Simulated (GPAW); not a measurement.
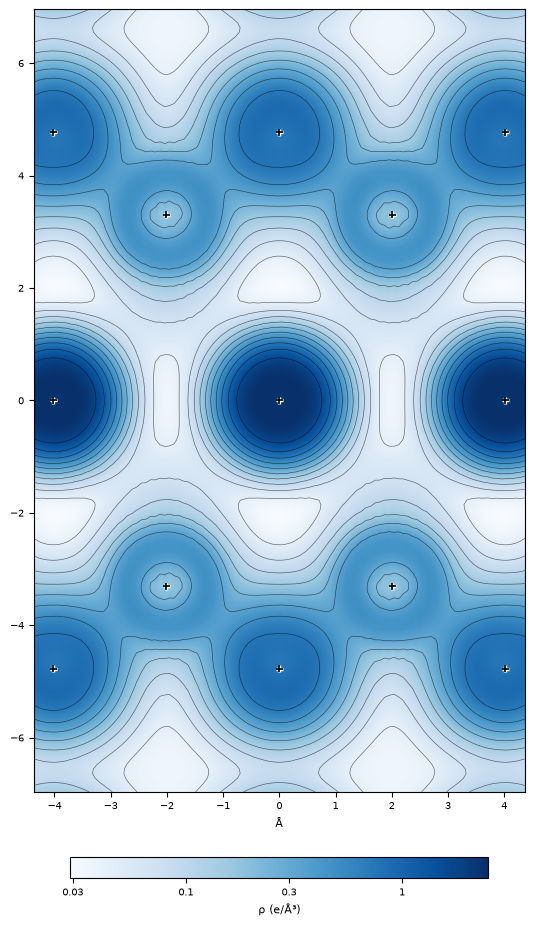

The valence pseudo-density on a plane through atoms (crosses mark nuclei in the plane).

These are results of GPAW 26.7.0, Kohn-Sham DFT of a periodic cell, PBE, GPAW PAW data sets (gpaw-data 1.2.1), not measurements.

Candidates:
A. ZnO, a = 3.25 Å, b = 3.25 Å, c = 5.21 Å, α = 90.00°, β = 90.00°, γ = 120.00°. Space group P6₃mc; computed pressure about 4 GPa in this cell.
B. BaZn₂P₂, a = 4.02 Å, b = 4.02 Å, c = 13.23 Å, α = 90.00°, β = 90.00°, γ = 90.00°. Space group I4/mmm.
C. Si, a = 4.74 Å, b = 4.74 Å, c = 2.66 Å, α = 90.00°, β = 90.00°, γ = 90.00°. Space group I4₁/amd; a cell that goes back to a database of computed crystals (as listed there, or changed since), not necessarily the ambient phase; computed pressure about 4 GPa in this cell.

### Which system is this?

Candidate B: BaZn₂P₂ on the (010) plane of the conventional cell, which holds Ba, Zn and P. Zn–P (2.49 Å): ρ at the midpoint is about 0.38 e/Å³.

Cost: 3 timed runs behind this (inputs of 2 to 5 atoms) needed 16 s to 16 min of wall time each, on one thread of Arm Neoverse V1 or Arm Neoverse V2. Of these: PBE single point, 31 s. The hosts were shared with other jobs.
